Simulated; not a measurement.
A series of calculations on Zn₆HS₆

## 1. Relaxation

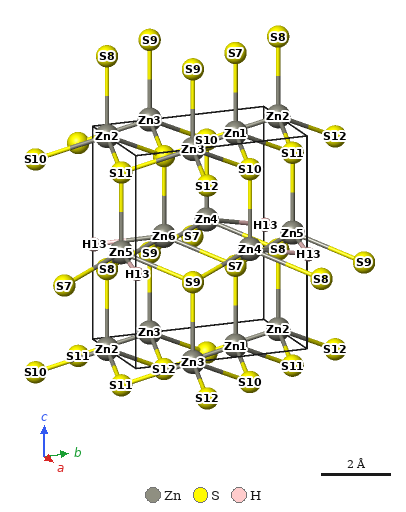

This is the input geometry for a relaxation of a defect cell of composition Zn$_{6}$HS$_{6}$ (cell charge −1). A ball-and-stick model of the cell of the calculation, reduced to other axes, seen slightly off an axis. Lengths and directions refer to the drawn axes.

Case: H interstitial, charge -1, atoms relaxed.

All numbers below come from DFT PBE, scalar-relativistic, plane waves, PAW.

Input file:
```yaml
crystal:
  lattice:
    - [0.0, 0.0, 6.3046430411]
    - [-5.7661004008, -3.3290596185, 0.0]
    - [5.7661004007, -3.3290596186, 0.0]
  atoms:
    - { symbol: Zn, position: [0.0002666736, 0.3333333333, 1.0] }
    - { symbol: Zn, position: [0.0002666736, 1.0, 0.3333333333] }
    - { symbol: Zn, position: [0.0002666736, 0.6666666667, 0.6666666667] }
    - { symbol: Zn, position: [0.5002666736, 0.3333333333, 0.3333333333] }
    - { symbol: Zn, position: [0.5002666736, 1.0, 0.6666666667] }
    - { symbol: Zn, position: [0.5002666736, 0.6666666667, 0.0] }
    - { symbol: S, position: [0.3747333264, 0.3333333333, 1.0] }
    - { symbol: S, position: [0.3747333264, 1.0, 0.3333333333] }
    - { symbol: S, position: [0.3747333264, 0.6666666667, 0.6666666667] }
    - { symbol: S, position: [0.8747333264, 0.3333333333, 0.3333333333] }
    - { symbol: S, position: [0.8747333264, 1.0, 0.6666666667] }
    - { symbol: S, position: [0.8747333264, 0.6666666667, 0.0] }
    - { symbol: H, position: [0.4442630353, -0.0062555118, -0.0017240846] }
total_charge: -1
basis:
  ecutwfc: 420
  xc_grid: 2
kpoints:
  mp_grid: { grid: [2, 2, 2], shift: [0.0, 0.0, 0.0] }
hamiltonian:
  xc: pbe
scf:
  occupations: { method: gaussian, width: 0.02 }
output:
  forces: true
  stress: false
  eigenvalues: true
  write_density: true
  write_potential: true
  elf: true
  volumetric_format: npy
relax:
  adjacent_minimum: "off"
  f_tol: 0.02
  max_steps: 60
```

Launched with:
```bash
dft run input.yaml --threads 4 --pin off --max-ram 10240MiB --backend cpu --events-out ev --progress --plain --runs-dir out
```

Question: Where does the relaxation end?

Answer: The energy falls by 1.574 eV per cell of the calculation in 6 accepted moves (7 points after the start). Largest force component: 1.3 eV/Å at the start, 0.0025 eV/Å at the end. 1 step only repeated the SCF at the same geometry. The largest move is that of H13, 0.79 Å along +c. By element the largest moves are H 0.79 Å, Zn 0.39 Å, S 0.27 Å. The lattice vectors keep their values. Some distances before and after: Zn4–H13 2.274 → 1.899 Å, Zn5–H13 2.257 → 1.899 Å, Zn6–H13 2.212 → 1.899 Å, Zn4–S9 2.356 → 2.505 Å. Bond angles that change, for instance: Zn4–S7–Zn5 109.3° → 84.1°, S7–Zn5–S9 109.3° → 128.2°, S7–Zn5–S8 109.3° → 96.9°. The run took 22 s on 4 threads of Arm Neoverse V1, on a shared host, peak memory 0.74 GiB.

Step by step:

| step | E − E(0), meV/atom | largest force component, eV/Å | note |
| --- | --- | --- | --- |
| 0 | 0.00 | 1.3426 |  |
| 1 | -60.31 | 0.7791 |  |
| 2 | -103.60 | 0.7057 |  |
| 3 | -115.21 | 0.4113 |  |
| 4 | -120.95 | 0.0419 |  |
| 5 | -120.95 | 0.0421 | same geometry, SCF repeated |
| 6 | -121.06 | 0.0208 |  |
| 7 | -121.08 | 0.0025 |  |

After the run, drawn alike:

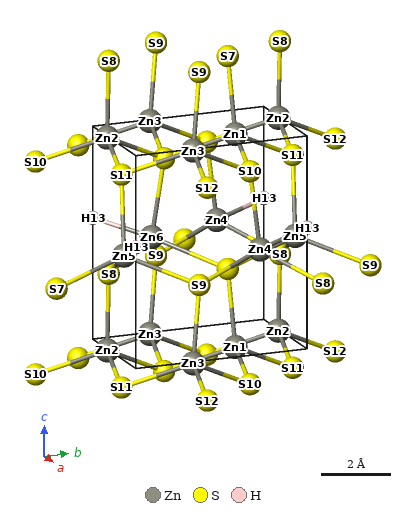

Limits of the set-up: the periodic images lie only 6.3 Å apart, so the values are limited by the cell's size; the cell is charged, on a uniform background, and energies carry no finite-size correction.

## 2. Relaxation

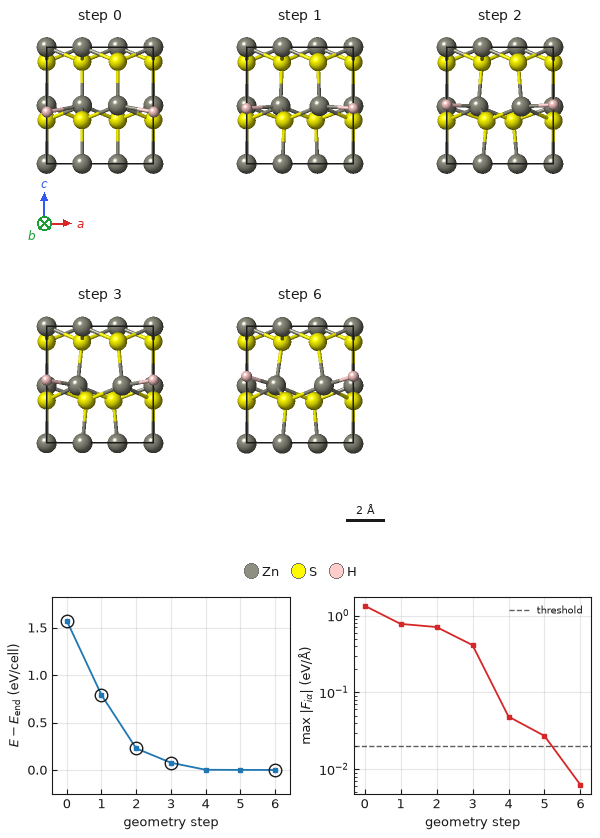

Frames of a relaxation of a defect cell of composition Zn6HS6 (cell charge −1), marked on the history of the run. The picture is a ball-and-stick view of the cell of the calculation, reduced to other axes, seen along the b axis. Lengths and directions refer to the drawn axes.

All numbers below come from DFT PBE, scalar-relativistic, plane waves, PAW; settings changed.

The input:
```yaml
crystal:
  lattice:
    - [0.0, 0.0, 6.3046430411]
    - [-5.7661004008, -3.3290596185, 0.0]
    - [5.7661004007, -3.3290596186, 0.0]
  atoms:
    - { symbol: Zn, position: [0.0002666736, 0.3333333333, 1.0] }
    - { symbol: Zn, position: [0.0002666736, 1.0, 0.3333333333] }
    - { symbol: Zn, position: [0.0002666736, 0.6666666667, 0.6666666667] }
    - { symbol: Zn, position: [0.5002666736, 0.3333333333, 0.3333333333] }
    - { symbol: Zn, position: [0.5002666736, 1.0, 0.6666666667] }
    - { symbol: Zn, position: [0.5002666736, 0.6666666667, 0.0] }
    - { symbol: S, position: [0.3747333264, 0.3333333333, 1.0] }
    - { symbol: S, position: [0.3747333264, 1.0, 0.3333333333] }
    - { symbol: S, position: [0.3747333264, 0.6666666667, 0.6666666667] }
    - { symbol: S, position: [0.8747333264, 0.3333333333, 0.3333333333] }
    - { symbol: S, position: [0.8747333264, 1.0, 0.6666666667] }
    - { symbol: S, position: [0.8747333264, 0.6666666667, 0.0] }
    - { symbol: H, position: [0.4442630353, -0.0062555118, -0.0017240846] }
total_charge: -1
basis:
  ecutwfc: 420
  xc_grid: 2
kpoints:
  mp_grid: { grid: [2, 2, 2], shift: [0.0, 0.0, 0.0] }
hamiltonian:
  xc: pbe
scf:
  occupations: { method: gaussian, width: 0.02 }
  initial_density: { chi_scale: 0.3 }
output:
  forces: true
  eigenvalues: true
relax:
  adjacent_minimum: "off"
  f_tol: 0.02
  max_steps: 60
```

Run as
```bash
dft run input.yaml --threads 4 --pin off --max-ram 10240MiB --backend cpu --events-out ev --progress --plain --runs-dir out
```

**Describe the path.**

Over 6 geometry steps the energy falls by 1.574 eV per cell of the calculation. The largest force component goes from 1.3 to 0.0063 eV/Å. The largest move is that of H13, 0.79 Å along +c. By element the largest moves are H 0.79 Å, Zn 0.39 Å, S 0.27 Å. The cell doesn't change. Near-neighbour distances that change, for instance: Zn4–H13 2.274 → 1.899 Å, Zn5–H13 2.257 → 1.899 Å, Zn6–H13 2.212 → 1.900 Å, Zn4–S9 2.356 → 2.505 Å. Among the angles between lasting bonds that change: Zn4–S7–Zn5 109.3° → 84.1°, S7–Zn5–S9 109.3° → 128.2°, S7–Zn5–S8 109.3° → 96.9°. Cost: 19 s on 4 threads of Arm Neoverse V1, on a shared host, peak memory 0.72 GiB. From step 0 to 1: H13 moves most (0.19 Å), energy −0.784 eV per cell of the calculation. From step 1 to 2: H13 moves most (0.20 Å), energy −0.563 eV per cell of the calculation. From step 2 to 3: H13 moves most (0.20 Å), energy −0.151 eV per cell of the calculation. From step 3 to 6: H13 moves most (0.20 Å), energy −76.2 meV per cell of the calculation.

```
step  E − E(0), meV/atom  largest force component, eV/Å
   0                0.00                         1.3426
   1              -60.31                         0.7789
   2             -103.61                         0.7084
   3             -115.22                         0.4123
   4             -120.93                         0.0485
   5             -121.05                         0.0272
   6             -121.08                         0.0063
```

Limits of the set-up: the periodic images lie only 6.3 Å apart, so the values are limited by the cell's size; the cell is charged, on a uniform background, and energies carry no finite-size correction.

## 3. Path

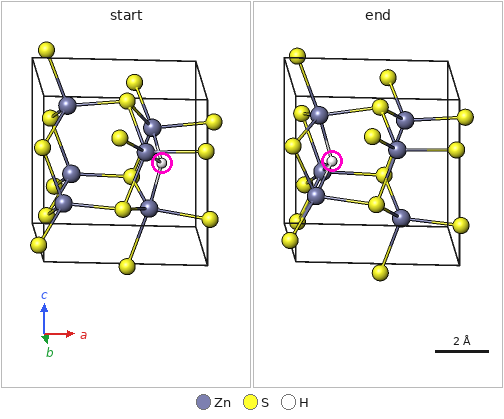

The two relaxed end points of a path for a defect cell of composition Zn6HS6 (cell charge −1) (13 atoms in the cell). The picture is a ball-and-stick view of the simulation cell (origin moved), seen from a free direction. The moving atom is ringed, with any periodic copies. Bonds to atoms that aren't drawn are left out.

Computed with DFT PBE, scalar-relativistic, plane waves, PAW.

Input file:
```yaml
crystal:
  lattice:
    - [0.0, 0.0, 6.3046430411]
    - [-5.7661004008, -3.3290596185, 0.0]
    - [5.7661004007, -3.3290596186, 0.0]
  atoms:
    - { symbol: Zn, position: [0.0022061725, 0.3345896401, 1.0000013536] }
    - { symbol: Zn, position: [0.0022120533, 1.0000016907, 0.3345786682] }
    - { symbol: Zn, position: [0.0022165421, 0.6654274502, 0.6654214831] }
    - { symbol: Zn, position: [0.5011820325, 0.2755988189, 0.2756017496] }
    - { symbol: Zn, position: [0.5011741433, 0.9999983093, 0.7243795583] }
    - { symbol: Zn, position: [0.5011657673, 0.7243609339, -5.6767e-06] }
    - { symbol: S, position: [0.3673133749, 0.3700936738, 1.0000024209] }
    - { symbol: S, position: [0.3673189832, 0.9999877542, 0.3700832496] }
    - { symbol: S, position: [0.3673233152, 0.6299097093, 0.6299050944] }
    - { symbol: S, position: [0.8738342327, 0.3331146315, 0.3331105461] }
    - { symbol: S, position: [0.873830024, 1.0000064167, 0.6668923589] }
    - { symbol: S, position: [0.873824062, 0.6668983197, -1.3536e-06] }
    - { symbol: H, position: [0.5784521631, 1.09617e-05, 1.9272e-06] }
total_charge: -1
basis:
  ecutwfc: 420
  xc_grid: 2
kpoints:
  mp_grid: { grid: [2, 2, 2], shift: [0.0, 0.0, 0.0] }
hamiltonian:
  xc: pbe
scf:
  occupations: { method: gaussian, width: 0.02 }
output:
  forces: true
neb:
  images: 5
  f_tol: 0.05
  max_iterations: 70
  order_check: false
  final_atoms:
    - { symbol: Zn, position: [0.0011741433, 0.275618751, 0.9999983093] }
    - { symbol: Zn, position: [0.0011820325, 0.9999970693, 0.2755988189] }
    - { symbol: Zn, position: [0.0011657673, 0.7243666106, 0.7243609339] }
    - { symbol: Zn, position: [0.5022061725, 0.3345882865, 0.3345896401] }
    - { symbol: Zn, position: [0.5022165421, 1.0000059671, 0.6654274502] }
    - { symbol: Zn, position: [0.5022120533, 0.6654230225, 1.6907e-06] }
    - { symbol: S, position: [0.373830024, 0.3331140578, 1.0000064167] }
    - { symbol: S, position: [0.3738342327, 1.0000040854, 0.3331146315] }
    - { symbol: S, position: [0.373824062, 0.6668996733, 0.6668983197] }
    - { symbol: S, position: [0.8673133749, 0.3700912529, 0.3700936738] }
    - { symbol: S, position: [0.8673233152, 1.0000046149, 0.6299097093] }
    - { symbol: S, position: [0.8673189832, 0.6299045045, -1.22458e-05] }
    - { symbol: H, position: [0.0784521631, 9.0345e-06, 1.09617e-05] }
```

Run as
```bash
dft run input.yaml --threads 4 --pin off --max-ram 10240MiB --backend cpu --events-out ev --progress --plain --runs-dir out
```

Predict the minimum-energy path and its barrier.

Answer. The barrier is about 0.95 eV in both directions, with image 3 at the top; the ends have the same energy. The H atom travels furthest, 3.15 Å from end to end, along −a, on a straight line. At the highest image its nearest neighbour (Zn) is 2.38 Å away, against 1.90 Å at the start, and the surrounding atoms stand up to 0.15 Å off the mean of their end positions. The band is converged.

Energies of the converged images:

```csv
image,path (Å),E (eV)
0,0.00,0.000
1,0.65,0.190
2,1.31,0.611
3,1.96,0.950
4,2.47,0.690
5,2.97,0.189
6,3.48,0.000
```

The geometry at the top of the path:

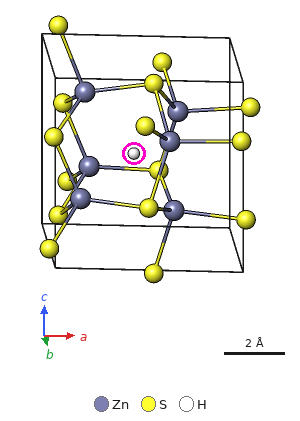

Limits of the set-up: the periodic images lie only 6.3 Å apart, so the values are limited by the cell's size; the cell is charged, on a uniform background, and energies carry no finite-size correction.
